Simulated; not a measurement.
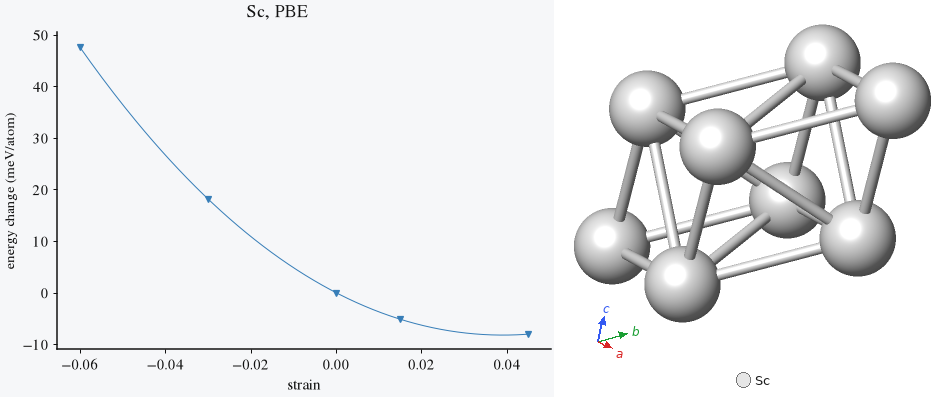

The picture above shows the energy change against strain for Sc, space group Fm-3m (No. 225). The cell is drawn beside the plot.

Structure:
```yaml
crystal:
  lattice:
    - [0.00000, 2.27050, 2.27050]
    - [2.27050, 0.00000, 2.27050]
    - [2.27050, 2.27050, 0.00000]
  atoms:
    - { symbol: Sc, position: [0.00000, 0.00000, 0.00000] }
```

Calculation: homogeneous strain of a crystal along one Voigt pattern with engineering shear, fractional coordinates fixed, by plane-wave density functional theory with PAW datasets, free energies less that of the undisturbed cell, pressure positive in compression; scalar-relativistic. Level: PBE, no spin polarisation.

```json
{"setting": "wave cutoff", "value": "420 eV"}
{"setting": "k mesh", "value": "18×18×18"}
{"setting": "occupations", "value": "Gaussian"}
{"setting": "smearing width", "value": "0.15 eV"}
{"setting": "k shift", "value": "(0, 0, 0) (mesh steps)"}
{"setting": "start", "value": "as given"}
{"setting": "strain pattern", "value": "(1, 0, 0, 0, 0, 0) (xx yy zz yz xz xy with engineering shear)"}
```

From this curve and the settings, what does the calculation give for the tensile stress summed over the strain pattern and pressure at the same points?

The tensile stress summed over the strain pattern rises from −8.083 GPa at strain −0.060 to 0.421 GPa at 0.045, and changes sign near 0.039. The pressure falls from 7.016 GPa at strain −0.060 to 0.455 GPa at 0.045.

| strain | tensile stress summed over the strain pattern (GPa) | pressure (GPa) |
| --- | --- | --- |
| −0.060 | −8.083 | 7.016 |
| −0.030 | −5.398 | 4.850 |
| 0.000 | −2.936 | 2.936 |
| 0.015 | −1.775 | 2.061 |
| 0.045 | 0.421 | 0.455 |

Note: reference crystal is not relaxed.

Cost: 5 of the runs behind this (PBE single point) took 3.1 to 9.5 s of wall time each (median 8.8 s), on one thread (processor not recorded). Launch command: `dft run input.yaml --threads 1 --pin off --max-ram 1228MiB --backend cpu --events-out ev --progress --plain --runs-dir out`. The program was a development build.
